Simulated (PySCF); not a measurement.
## Run report: Ti, density-of-states run (part 2 of 3)

Ti (1 atom in the cell); Kohn-Sham DFT of a periodic cell in Gaussian orbitals, PBE, DZVP-MOLOPT-SR/GTH-PBE, no spin polarisation (PySCF 2.14.0); 11×11×11 k-mesh, fermi-dirac of 0.05 eV. The structure derives from an entry of the Crystallography Open Database.

Geometry of the input (Å; fractional positions):
```
-1.6410  1.6410  1.6410
1.6410  -1.6410  1.6410
1.6410  1.6410  -1.6410
Ti 0.0000  0.0000  0.0000
```

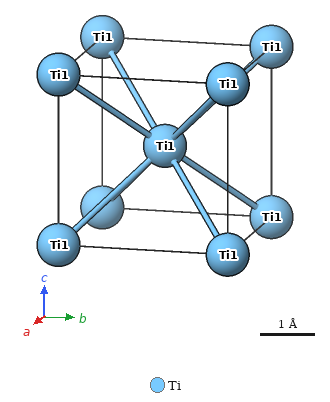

Fig. 1: The structure as given in the input (ball-and-stick view of the cell 2 times as large as that of the calculation, set on its symmetry axes, seen slightly off an axis; atoms are numbered from 1 in the order of the input).

What the program printed, continued
```
WARN: Occupied band above Fermi level:
k=144, mo_e=[-1.649628 -0.7258   -0.714431 -0.712186  0.354211  0.47398   0.475167
  0.570901  0.578807  0.595861  0.974003  1.042929  1.110331  1.565699
  1.582239  1.697967  1.764687  1.979136  2.040614  2.343817  2.401571
  2.503045  2.52791   2.592944  3.01099   5.085947], mo_occ=[2.       2.       2.       2.       2.       1.336482 1.027128 0.
 0.       0.       0.       0.       0.       0.       0.       0.
 0.       0.       0.       0.       0.       0.       0.       0.
 0.       0.      ]

WARN: Occupied band above Fermi level:
k=150, mo_e=[-1.649628 -0.7258   -0.714431 -0.712186  0.354211  0.47398   0.475167
  0.570901  0.578807  0.595861  0.974003  1.042929  1.110331  1.565699
  1.582239  1.697967  1.764687  1.979136  2.040614  2.343817  2.401571
  2.503045  2.52791   2.592944  3.01099   5.085947], mo_occ=[2.       2.       2.       2.       2.       1.336482 1.027128 0.
 0.       0.       0.       0.       0.       0.       0.       0.
 0.       0.       0.       0.       0.       0.       0.       0.
 0.       0.      ]

WARN: Occupied band above Fermi level:
k=193, mo_e=[-1.647616 -0.732428 -0.720293 -0.713365  0.406665  0.475098  0.475246
  0.559317  0.609742  0.658169  0.78934   0.967331  1.148994  1.329204
  1.473502  1.543338  1.984691  2.232198  2.29291   2.298461  2.33621
  2.502112  2.512836  2.617476  3.611134  5.741608], mo_occ=[2.       2.       2.       2.       2.       1.045696 1.005715 0.
 0.       0.       0.       0.       0.       0.       0.       0.
 0.       0.       0.       0.       0.       0.       0.       0.
 0.       0.      ]

WARN: Occupied band above Fermi level:
k=196, mo_e=[-1.647616 -0.732428 -0.720293 -0.713365  0.406665  0.475098  0.475246
  0.559317  0.609742  0.658169  0.78934   0.967331  1.148994  1.329204
  1.473502  1.543338  1.984691  2.232198  2.29291   2.298461  2.33621
  2.502112  2.512836  2.617476  3.611134  5.741608], mo_occ=[2.       2.       2.       2.       2.       1.045696 1.005715 0.
 0.       0.       0.       0.       0.       0.       0.       0.
 0.       0.       0.       0.       0.       0.       0.       0.
 0.       0.      ]

WARN: Occupied band above Fermi level:
k=199, mo_e=[-1.649628 -0.7258   -0.714431 -0.712186  0.354211  0.47398   0.475167
  0.570901  0.578807  0.595861  0.974003  1.042929  1.110331  1.565699
  1.582239  1.697967  1.764687  1.979136  2.040614  2.343817  2.401571
  2.503045  2.52791   2.592944  3.01099   5.085947], mo_occ=[2.       2.       2.       2.       2.       1.336482 1.027128 0.
 0.       0.       0.       0.       0.       0.       0.       0.
 0.       0.       0.       0.       0.       0.       0.       0.
 0.       0.      ]

WARN: Occupied band above Fermi level:
k=200, mo_e=[-1.649628 -0.7258   -0.714431 -0.712186  0.354211  0.47398   0.475167
  0.570901  0.578807  0.595861  0.974003  1.042929  1.110331  1.565699
  1.582239  1.697967  1.764687  1.979136  2.040614  2.343817  2.401571
  2.503045  2.52791   2.592944  3.01099   5.085947], mo_occ=[2.       2.       2.       2.       2.       1.336482 1.027128 0.
 0.       0.       0.       0.       0.       0.       0.       0.
 0.       0.       0.       0.       0.       0.       0.       0.
 0.       0.      ]

WARN: Occupied band above Fermi level:
k=226, mo_e=[-1.647616 -0.732428 -0.720293 -0.713365  0.406665  0.475098  0.475246
  0.559317  0.609742  0.658169  0.78934   0.967331  1.148994  1.329204
  1.473502  1.543338  1.984691  2.232198  2.29291   2.298461  2.33621
  2.502112  2.512836  2.617476  3.611134  5.741608], mo_occ=[2.       2.       2.       2.       2.       1.045696 1.005715 0.
 0.       0.       0.       0.       0.       0.       0.       0.
 0.       0.       0.       0.       0.       0.       0.       0.
 0.       0.      ]

WARN: Occupied band above Fermi level:
k=254, mo_e=[-1.649628 -0.7258   -0.714431 -0.712186  0.354211  0.47398   0.475167
  0.570901  0.578807  0.595861  0.974003  1.042929  1.110331  1.565699
  1.582239  1.697967  1.764687  1.979136  2.040614  2.343817  2.401571
  2.503045  2.52791   2.592944  3.01099   5.085947], mo_occ=[2.       2.       2.       2.       2.       1.336482 1.027128 0.
 0.       0.       0.       0.       0.       0.       0.       0.
 0.       0.       0.       0.       0.       0.       0.       0.
 0.       0.      ]

WARN: Occupied band above Fermi level:
k=260, mo_e=[-1.649628 -0.7258   -0.714431 -0.712186  0.354211  0.47398   0.475167
  0.570901  0.578807  0.595861  0.974003  1.042929  1.110331  1.565699
  1.582239  1.697967  1.764687  1.979136  2.040614  2.343817  2.401571
  2.503045  2.52791   2.592944  3.01099   5.085947], mo_occ=[2.       2.       2.       2.       2.       1.336482 1.027128 0.
 0.       0.       0.       0.       0.       0.       0.       0.
 0.       0.       0.       0.       0.       0.       0.       0.
 0.       0.      ]

WARN: Occupied band above Fermi level:
k=302, mo_e=[-1.647616 -0.732428 -0.720293 -0.713365  0.406665  0.475098  0.475246
  0.559317  0.609742  0.658169  0.78934   0.967331  1.148994  1.329204
  1.473502  1.543338  1.984691  2.232198  2.29291   2.298461  2.33621
  2.502112  2.512836  2.617476  3.611134  5.741608], mo_occ=[2.       2.       2.       2.       2.       1.045696 1.005715 0.
 0.       0.       0.       0.       0.       0.       0.       0.
 0.       0.       0.       0.       0.       0.       0.       0.
 0.       0.      ]

WARN: Occupied band above Fermi level:
k=307, mo_e=[-1.647616 -0.732428 -0.720293 -0.713365  0.406665  0.475098  0.475246
  0.559317  0.609742  0.658169  0.78934   0.967331  1.148994  1.329204
  1.473502  1.543338  1.984691  2.232198  2.29291   2.298461  2.33621
  2.502112  2.512836  2.617476  3.611134  5.741608], mo_occ=[2.       2.       2.       2.       2.       1.045696 1.005715 0.
 0.       0.       0.       0.       0.       0.       0.       0.
 0.       0.       0.       0.       0.       0.       0.       0.
 0.       0.      ]

WARN: Occupied band above Fermi level:
k=320, mo_e=[-1.649628 -0.7258   -0.714431 -0.712186  0.354211  0.47398   0.475167
  0.570901  0.578807  0.595861  0.974003  1.042929  1.110331  1.565699
  1.582239  1.697967  1.764687  1.979136  2.040614  2.343817  2.401571
  2.503045  2.52791   2.592944  3.01099   5.085947], mo_occ=[2.       2.       2.       2.       2.       1.336482 1.027128 0.
 0.       0.       0.       0.       0.       0.       0.       0.
 0.       0.       0.       0.       0.       0.       0.       0.
 0.       0.      ]

WARN: Occupied band above Fermi level:
k=357, mo_e=[-1.647616 -0.732428 -0.720293 -0.713365  0.406665  0.475098  0.475246
  0.559317  0.609742  0.658169  0.78934   0.967331  1.148994  1.329204
  1.473502  1.543338  1.984691  2.232198  2.29291   2.298461  2.33621
  2.502112  2.512836  2.617476  3.611134  5.741608], mo_occ=[2.       2.       2.       2.       2.       1.045696 1.005715 0.
 0.       0.       0.       0.       0.       0.       0.       0.
 0.       0.       0.       0.       0.       0.       0.       0.
 0.       0.      ]

WARN: Occupied band above Fermi level:
k=593, mo_e=[-1.649628 -0.7258   -0.714431 -0.712186  0.354211  0.47398   0.475167
  0.570901  0.578807  0.595861  0.974003  1.042929  1.110331  1.565699
  1.582239  1.697967  1.764687  1.979136  2.040614  2.343817  2.401571
  2.503045  2.52791   2.592944  3.01099   5.085947], mo_occ=[2.       2.       2.       2.       2.       1.336482 1.027128 0.
 0.       0.       0.       0.       0.       0.       0.       0.
 0.       0.       0.       0.       0.       0.       0.       0.
 0.       0.      ]

WARN: Occupied band above Fermi level:
k=603, mo_e=[-1.649628 -0.7258   -0.714431 -0.712186  0.354211  0.47398   0.475167
  0.570901  0.578807  0.595861  0.974003  1.042929  1.110331  1.565699
  1.582239  1.697967  1.764687  1.979136  2.040614  2.343817  2.401571
  2.503045  2.52791   2.592944  3.01099   5.085947], mo_occ=[2.       2.       2.       2.       2.       1.336482 1.027128 0.
 0.       0.       0.       0.       0.       0.       0.       0.
 0.       0.       0.       0.       0.       0.       0.       0.
 0.       0.      ]

WARN: Occupied band above Fermi level:
k=604, mo_e=[-1.649628 -0.7258   -0.714431 -0.712186  0.354211  0.47398   0.475167
  0.570901  0.578807  0.595861  0.974003  1.042929  1.110331  1.565699
  1.582239  1.697967  1.764687  1.979136  2.040614  2.343817  2.401571
  2.503045  2.52791   2.592944  3.01099   5.085947], mo_occ=[2.       2.       2.       2.       2.       1.336482 1.027128 0.
 0.       0.       0.       0.       0.       0.       0.       0.
 0.       0.       0.       0.       0.       0.       0.       0.
 0.       0.      ]

WARN: Occupied band above Fermi level:
k=632, mo_e=[-1.647616 -0.732428 -0.720293 -0.713365  0.406665  0.475098  0.475246
  0.559317  0.609742  0.658169  0.78934   0.967331  1.148994  1.329204
  1.473502  1.543338  1.984691  2.232198  2.29291   2.298461  2.33621
  2.502112  2.512836  2.617476  3.611134  5.741608], mo_occ=[2.       2.       2.       2.       2.       1.045696 1.005715 0.
 0.       0.       0.       0.       0.       0.       0.       0.
 0.       0.       0.       0.       0.       0.       0.       0.
 0.       0.      ]

WARN: Occupied band above Fermi level:
k=637, mo_e=[-1.647616 -0.732428 -0.720293 -0.713365  0.406665  0.475098  0.475246
  0.559317  0.609742  0.658169  0.78934   0.967331  1.148994  1.329204
  1.473502  1.543338  1.984691  2.232198  2.29291   2.298461  2.33621
  2.502112  2.512836  2.617476  3.611134  5.741608], mo_occ=[2.       2.       2.       2.       2.       1.045696 1.005715 0.
 0.       0.       0.       0.       0.       0.       0.       0.
 0.       0.       0.       0.       0.       0.       0.       0.
 0.       0.      ]

WARN: Occupied band above Fermi level:
k=662, mo_e=[-1.647616 -0.732428 -0.720293 -0.713365  0.406665  0.475098  0.475246
  0.559317  0.609742  0.658169  0.78934   0.967331  1.148994  1.329204
  1.473502  1.543338  1.984691  2.232198  2.29291   2.298461  2.33621
  2.502112  2.512836  2.617476  3.611134  5.741608], mo_occ=[2.       2.       2.       2.       2.       1.045696 1.005715 0.
 0.       0.       0.       0.       0.       0.       0.       0.
 0.       0.       0.       0.       0.       0.       0.       0.
 0.       0.      ]

WARN: Occupied band above Fermi level:
k=670, mo_e=[-1.647616 -0.732428 -0.720293 -0.713365  0.406665  0.475098  0.475246
  0.559317  0.609742  0.658169  0.78934   0.967331  1.148994  1.329204
  1.473502  1.543338  1.984691  2.232198  2.29291   2.298461  2.33621
  2.502112  2.512836  2.617476  3.611134  5.741608], mo_occ=[2.       2.       2.       2.       2.       1.045696 1.005715 0.
 0.       0.       0.       0.       0.       0.       0.       0.
 0.       0.       0.       0.       0.       0.       0.       0.
 0.       0.      ]

WARN: Occupied band above Fermi level:
k=717, mo_e=[-1.647616 -0.732428 -0.720293 -0.713365  0.406665  0.475098  0.475246
  0.559317  0.609742  0.658169  0.78934   0.967331  1.148994  1.329204
  1.473502  1.543338  1.984691  2.232198  2.29291   2.298461  2.33621
  2.502112  2.512836  2.617476  3.611134  5.741608], mo_occ=[2.       2.       2.       2.       2.       1.045696 1.005715 0.
 0.       0.       0.       0.       0.       0.       0.       0.
 0.       0.       0.       0.       0.       0.       0.       0.
 0.       0.      ]

WARN: Occupied band above Fermi level:
k=720, mo_e=[-1.647616 -0.732428 -0.720293 -0.713365  0.406665  0.475098  0.475246
  0.559317  0.609742  0.658169  0.78934   0.967331  1.148994  1.329204
  1.473502  1.543338  1.984691  2.232198  2.29291   2.298461  2.33621
  2.502112  2.512836  2.617476  3.611134  5.741608], mo_occ=[2.       2.       2.       2.       2.       1.045696 1.005715 0.
 0.       0.       0.       0.       0.       0.       0.       0.
 0.       0.       0.       0.       0.       0.       0.       0.
 0.       0.      ]

WARN: Occupied band above Fermi level:
k=743, mo_e=[-1.647616 -0.732428 -0.720293 -0.713365  0.406665  0.475098  0.475246
  0.559317  0.609742  0.658169  0.78934   0.967331  1.148994  1.329204
  1.473502  1.543338  1.984691  2.232198  2.29291   2.298461  2.33621
  2.502112  2.512836  2.617476  3.611134  5.741608], mo_occ=[2.       2.       2.       2.       2.       1.045696 1.005715 0.
 0.       0.       0.       0.       0.       0.       0.       0.
 0.       0.       0.       0.       0.       0.       0.       0.
 0.       0.      ]

WARN: Occupied band above Fermi level:
k=746, mo_e=[-1.647616 -0.732428 -0.720293 -0.713365  0.406665  0.475098  0.475246
  0.559317  0.609742  0.658169  0.78934   0.967331  1.148994  1.329204
  1.473502  1.543338  1.984691  2.232198  2.29291   2.298461  2.33621
  2.502112  2.512836  2.617476  3.611134  5.741608], mo_occ=[2.       2.       2.       2.       2.       1.045696 1.005715 0.
 0.       0.       0.       0.       0.       0.       0.       0.
 0.       0.       0.       0.       0.       0.       0.       0.
 0.       0.      ]

WARN: Occupied band above Fermi level:
k=793, mo_e=[-1.647616 -0.732428 -0.720293 -0.713365  0.406665  0.475098  0.475246
  0.559317  0.609742  0.658169  0.78934   0.967331  1.148994  1.329204
  1.473502  1.543338  1.984691  2.232198  2.29291   2.298461  2.33621
  2.502112  2.512836  2.617476  3.611134  5.741608], mo_occ=[2.       2.       2.       2.       2.       1.045696 1.005715 0.
 0.       0.       0.       0.       0.       0.       0.       0.
 0.       0.       0.       0.       0.       0.       0.       0.
 0.       0.      ]

WARN: Occupied band above Fermi level:
k=801, mo_e=[-1.647616 -0.732428 -0.720293 -0.713365  0.406665  0.475098  0.475246
  0.559317  0.609742  0.658169  0.78934   0.967331  1.148994  1.329204
  1.473502  1.543338  1.984691  2.232198  2.29291   2.298461  2.33621
  2.502112  2.512836  2.617476  3.611134  5.741608], mo_occ=[2.       2.       2.       2.       2.       1.045696 1.005715 0.
 0.       0.       0.       0.       0.       0.       0.       0.
 0.       0.       0.       0.       0.       0.       0.       0.
 0.       0.      ]

WARN: Occupied band above Fermi level:
k=826, mo_e=[-1.647616 -0.732428 -0.720293 -0.713365  0.406665  0.475098  0.475246
  0.559317  0.609742  0.658169  0.78934   0.967331  1.148994  1.329204
  1.473502  1.543338  1.984691  2.232198  2.29291   2.298461  2.33621
  2.502112  2.512836  2.617476  3.611134  5.741608], mo_occ=[2.       2.       2.       2.       2.       1.045696 1.005715 0.
 0.       0.       0.       0.       0.       0.       0.       0.
 0.       0.       0.       0.       0.       0.       0.       0.
 0.       0.      ]

WARN: Occupied band above Fermi level:
k=831, mo_e=[-1.647616 -0.732428 -0.720293 -0.713365  0.406665  0.475098  0.475246
  0.559317  0.609742  0.658169  0.78934   0.967331  1.148994  1.329204
  1.473502  1.543338  1.984691  2.232198  2.29291   2.298461  2.33621
  2.502112  2.512836  2.617476  3.611134  5.741608], mo_occ=[2.       2.       2.       2.       2.       1.045696 1.005715 0.
 0.       0.       0.       0.       0.       0.       0.       0.
 0.       0.       0.       0.       0.       0.       0.       0.
 0.       0.      ]

WARN: Occupied band above Fermi level:
k=859, mo_e=[-1.649628 -0.7258   -0.714431 -0.712186  0.354211  0.47398   0.475167
  0.570901  0.578807  0.595861  0.974003  1.042929  1.110331  1.565699
  1.582239  1.697967  1.764687  1.979136  2.040614  2.343817  2.401571
  2.503045  2.52791   2.592944  3.01099   5.085947], mo_occ=[2.       2.       2.       2.       2.       1.336482 1.027128 0.
 0.       0.       0.       0.       0.       0.       0.       0.
 0.       0.       0.       0.       0.       0.       0.       0.
 0.       0.      ]
```

The PySCF run behind this needed 16 min of wall time on 4 threads of Intel Xeon at 2.7 GHz. The host was shared with other jobs, which can slow a run.
